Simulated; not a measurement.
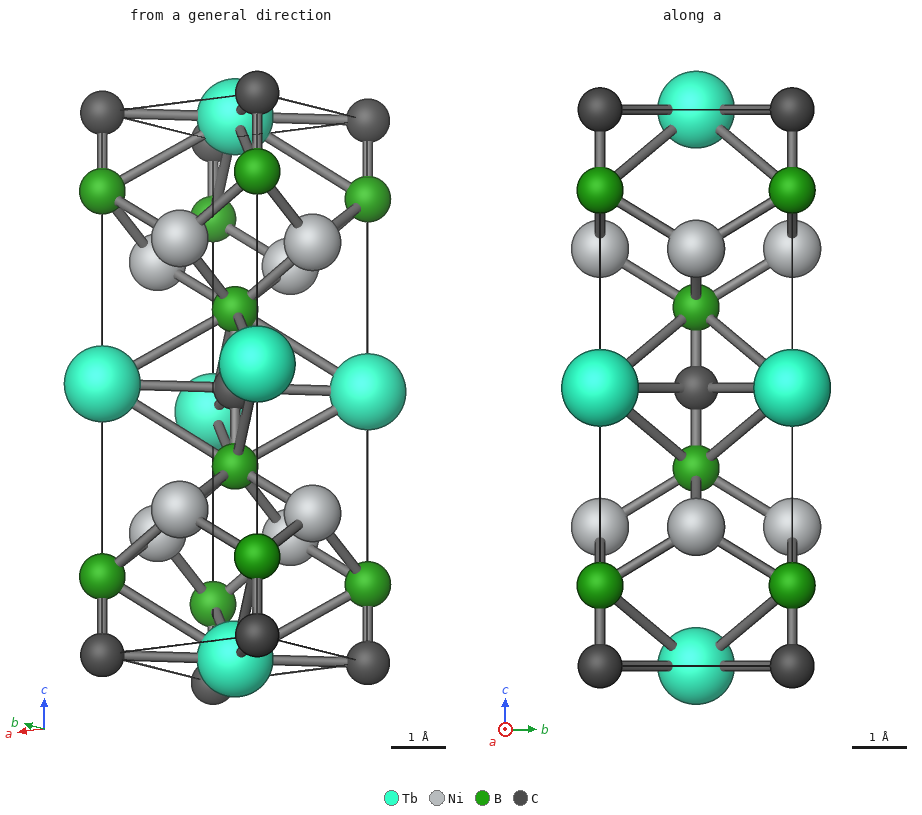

We look at a ball-and-stick model of the crystal from a general direction and along the a axis. The frame is the conventional unit cell; atoms at its boundary are shown with their periodic copies.

Cell: a = 3.57 Å, b = 3.57 Å, c = 10.33 Å, α = 90.00°, β = 90.00°, γ = 90.00°.

Bonds shown: B–C up to 1.86 Å, B–Ni up to 2.63 Å, B–Tb up to 3.61 Å, C–Tb up to 3.18 Å (cut-off distances).

What is the formula unit?

Answer. TbNi₂B₂C. The cell holds 2 Tb, 4 Ni, 4 B, 2 C, counting shared atoms by their share.

What kind of lattice is this?

Answer. Body-centred tetragonal.

Determine the space group.

Answer. I4/mmm (No. 139), with Tb on 2b, Ni on 4d, B on 4e and C on 2a.

The cell started as a structure as deposited in the Crystallography Open Database. Earlier steps of the study, as a rule a relaxation of our own, may have changed the cell and positions, so they can lie some per cent off the listed ones. The program was used for an electronic-structure calculation on it.

Cost: the PBE+U single point behind this (6 atoms in its input) needed 65 s of wall time on 4 threads of Arm Neoverse V1, with a peak memory of 1.5 GiB. The host was shared with other jobs. The program was a development build.
